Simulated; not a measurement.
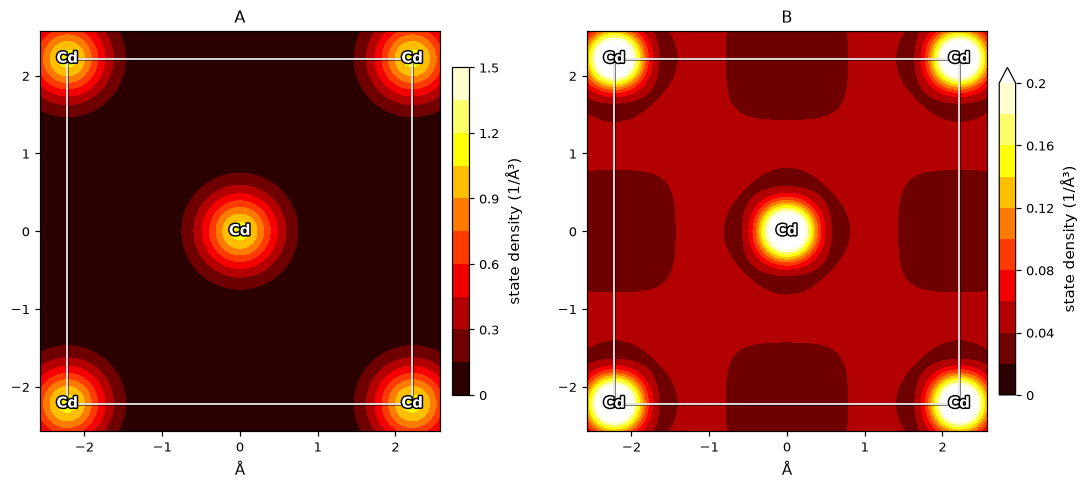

Cd: densities of the states in two energy windows, on the (100) plane of the conventional cell.

Space group Fm-3m; the calculation finds a residual pressure of about 2 GPa at this fixed cell. This isn't the usual form at ambient conditions. The cell comes from a database of computed structures, not from a measurement.

The calculation used DFT PBE, scalar-relativistic, plane waves, PAW.

The plotted fields are those of the smooth pseudo-waves, so they aren't physical inside the PAW spheres.

```yaml
crystal:
  lattice:
    - [4.43630, 0.00000, 0.00000]
    - [0.00000, 4.43630, 0.00000]
    - [0.00000, 0.00000, 4.43630]
  atoms:
    - { symbol: Cd, position: [0.00000, 0.00000, 0.00000] }
    - { symbol: Cd, position: [0.50000, 0.50000, 0.00000] }
    - { symbol: Cd, position: [0.50000, 0.00000, 0.50000] }
    - { symbol: Cd, position: [0.00000, 0.50000, 0.50000] }
```

Question: The windows, about the Fermi level, are −9.8 to −6.5 eV and −6.5 to −3.3 eV. Which panel shows which?

Answer: Panel A: −9.8 to −6.5 eV, the lower third of the occupied valence band, mainly Cd 4d (over 95 %).
Panel B: −6.5 to −3.3 eV, the middle third of the occupied valence band, mainly Cd 5s (90 %).
The characters are Löwdin shares on a minimal set of atomic orbitals.

Timing: of two timed runs behind this, the shorter took 3.8 s of wall time and the longer 6.5 s, on one thread of Arm Neoverse N1. Launch command: `dft run input.yaml --threads 1 --pin off --max-ram 2560MiB --backend cpu --events-out ev --progress --plain --runs-dir out`. The hosts were shared with other jobs. The program was a development build.
